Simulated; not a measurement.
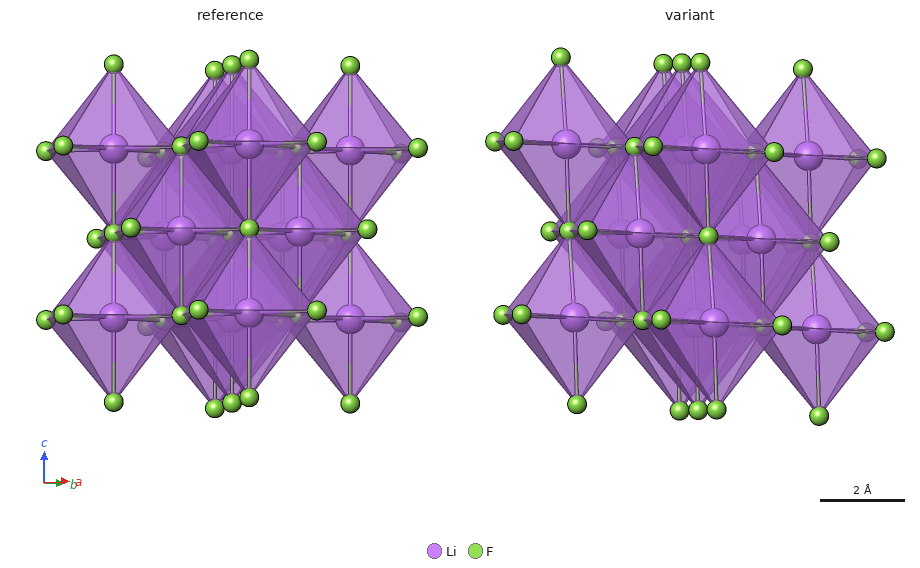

Left: a symmetric starting cell of LiF. Right: the same structure after one change, at the same scale. A polyhedral model of the conventional cell (4 times the calculation's cell), seen from a free direction. Lengths and directions refer to the drawn axes.

The calculation used DFT PBE, scalar-relativistic, plane waves, PAW. (plane-wave cutoff 420 eV; k-point mesh 10 × 10 × 10; occupations gaussian; smearing width 0.02 eV; no spin polarisation)

**What was changed?**

The cell is strained by +9.0 % along [1 0 −1], +1.4 % along b, −3.1 % along [1 0 1] (volume +7.2 %) and atoms are displaced by 0.03 Å relative to the cell: F 0.03 Å along −b, Li 0.03 Å along +b. No relaxation follows. The starting cell wasn't computed here and needn't be at equilibrium, so the pressure needn't be due to the change alone.

**What does the change do?**

The pressure is −2.2 GPa (not all of it need come from the change, since the unchanged cell can be under pressure at this level too). The principal stresses (compression positive) are 4.5 GPa along [1 0 1], −2.3 GPa along b, −8.7 GPa along [1 0 −1]. The largest forces, 0.078 eV/Å, act on Li and F; on the F atom it points along +b. The forces point straight back along the displacements (cosine −1.00). Some distances before and after: F–Li 2.014 → 1.982 to 2.104 Å. The space group (tolerance 0.01 Å) goes from Fm-3m (No. 225) to Imm2 (No. 44).

Cost: the PBE single point behind this (2 atoms in its input) needed 7.1 s of wall time on one thread (processor not recorded). Launch command: `dft run input.yaml --threads 1 --pin off --max-ram 1331MiB --backend cpu --events-out ev --progress --plain --runs-dir out`. The program was a development build.
